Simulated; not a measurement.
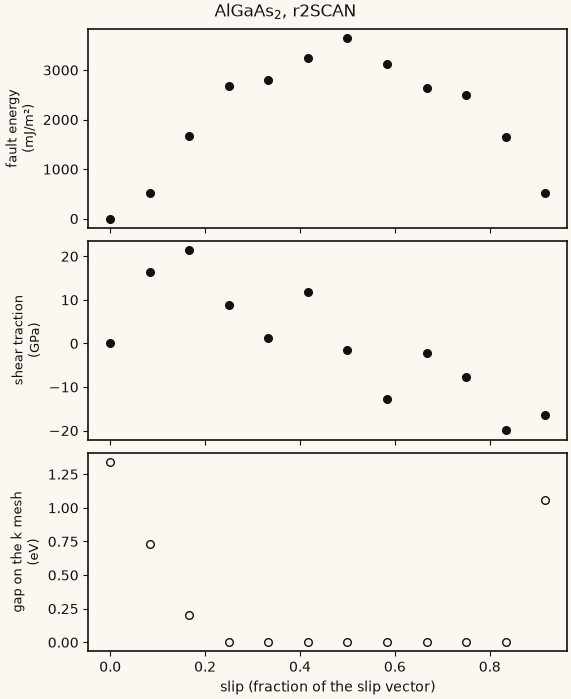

Plotted: fault energy, shear traction and gap on the k mesh against slip for AlGaAs₂, space group R3m (No. 160).

Cell as given: a = 4.011 Å, b = 6.943 Å, c = 10.613 Å, α = 77.39°, β = 79.11°, γ = 73.21°; 12 atoms.

How it was computed, with an electronic-structure code: rigid slide of a crystal across a plane by tilting cell vector c, one fault a cell, unrelaxed, by plane-wave density functional theory with PAW datasets, free energies less that of the undisturbed cell; scalar-relativistic. Level: r2SCAN, no spin polarisation.

wave cutoff 500 eV; k mesh 7×4×3; occupations Gaussian; smearing width 0.05 eV; k shift (0, 0, 0) (mesh steps); start as given; height of the cut 0 (fraction of cell vector c); slip vector (0, 1) (multiples of cell vectors a and b).

Give the values behind the plot as a table.

```
slip (fraction of the slip vector)  fault energy (mJ/m²)  shear traction (GPa)  gap on the k mesh (eV)
                            0.0000                   0.0                  0.02                   1.343
                            0.0833                 511.0                 16.38                   0.732
                            0.1667                1667.2                 21.47                   0.205
                            0.2500                2684.1                  8.89                   0.000
                            0.3333                2799.5                  1.22                   0.000
                            0.4167                3249.3                 11.85                   0.000
                            0.5000                3646.1                 -1.47                   0.000
                            0.5833                3123.1                -12.76                   0.000
                            0.6667                2638.6                 -2.25                   0.000
                            0.7500                2506.1                 -7.71                   0.000
                            0.8333                1657.1                -19.98                   0.000
                            0.9167                 511.0                -16.48                   1.057
```

Note: gap closes along the scan on a mesh chosen for the insulator; odd k mesh can miss points on the zone edge; reference crystal is not relaxed.

Time and hardware: 12 of the runs behind this (r2SCAN single point; inputs of 12 atoms) needed 73 s to 1.8 min of wall time each (median 88 s), on 2 threads of Intel Xeon at 2.7 GHz. Launch command: `dft run input.yaml --threads 2 --pin off --max-ram 5120MiB --backend cpu --events-out ev --progress --plain --runs-dir out`. The hosts were shared with other jobs. The program was a development build.
